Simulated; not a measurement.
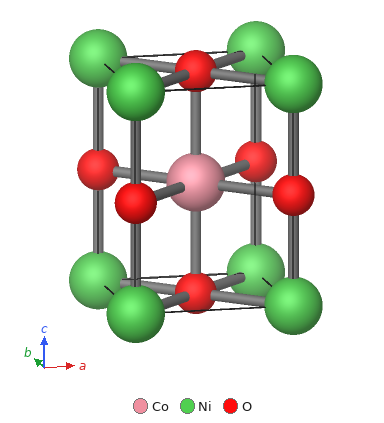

Shown here is a ball-and-stick view of the crystal, taken slightly off an axis. The lines enclose the conventional unit cell; boundary atoms appear with their images.

Bond cut-offs: Co–O up to 2.50 Å, Ni–O up to 2.47 Å (cut-off distances).

Question: Work out the formula from the picture.

Answer: CoNiO$_{2}$. The cell holds 1 Co, 1 Ni, 2 O, counting shared atoms by their share.

Question: What lattice type does the structure have?

Answer: Primitive tetragonal.

Question: What space-group symmetry does the structure have?

Answer: P4/mmm (No. 123), with Co on 1d, Ni on 1a, O on 1c and O on 1b.

Question: What surrounds each Co atom?

Answer: Six O in an octahedral arrangement.

The structure was taken from a structure listed in the Materials Project. Earlier steps of the study may have refined or changed the cell and positions. An electronic-structure calculation with the program was run on it.

The PBE single point behind this (4 atoms in its input) took 1.9 min (wall time) on one thread of Arm Neoverse V1, with a peak memory of 0.58 GiB. The host was shared, so the time is rough. The program was a development build.
